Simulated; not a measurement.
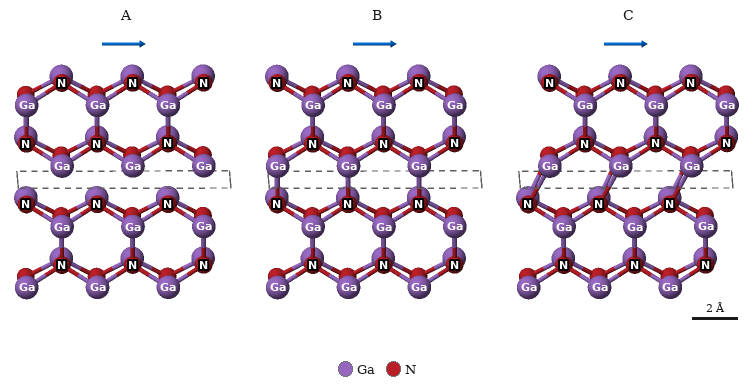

A scan of a crystal of GaN (P6_3mc): the crystal above a cut along the (1 0 0) plane of the conventional cell (between a plane of Ga/N below and one of Ga/N above, 1.86 Å apart) is slid rigidly by fractions of an in-plane lattice vector 3.22 Å long (a generalised stacking fault). One cut stands in each cell, which starts 11.1 Å high; nothing is relaxed, and the dashed outline marks the cut, the arrow on top the direction of slip. A ball-and-stick model of the layers on both sides of the cut, seen from the side, nearly along the cut plane.

Theory: DFT PBE, scalar-relativistic, plane waves, PAW. Settings: plane-wave cutoff 420 eV; k-point mesh 8 × 5 × 3; occupations gaussian; smearing width 0.05 eV; no spin polarisation. Energies (free energies at the smearing named) are counted from the relaxed crystal.

### Rank the frames from lowest to highest energy.

Lowest first: B (the slip 0.00, 0 mJ/m²), C (the slip 0.30, 1440 mJ/m²), A (the slip 0.50, 2440 mJ/m²). Over the whole scan: the curve starts and ends at zero, since a full lattice vector restores the crystal. Its highest computed point is 2440 mJ/m² at slip 0.50, which the unstable stacking-fault energy of this rigid path equals or slightly exceeds. No local minimum shows among the points, so there is no metastable fault on this line. The path is symmetric about half-way. Relaxation across the fault would lower the values.

Time and hardware: 6 of the runs behind this (PBE single point; inputs of 16 atoms) needed 25 to 40 s of wall time each (median 37 s), on 2 threads of Arm Neoverse V1. Launch command: `dft run input.yaml --threads 2 --pin off --max-ram 5120MiB --backend cpu --events-out ev --progress --plain --runs-dir out`. The hosts were shared, and the program was a development build.
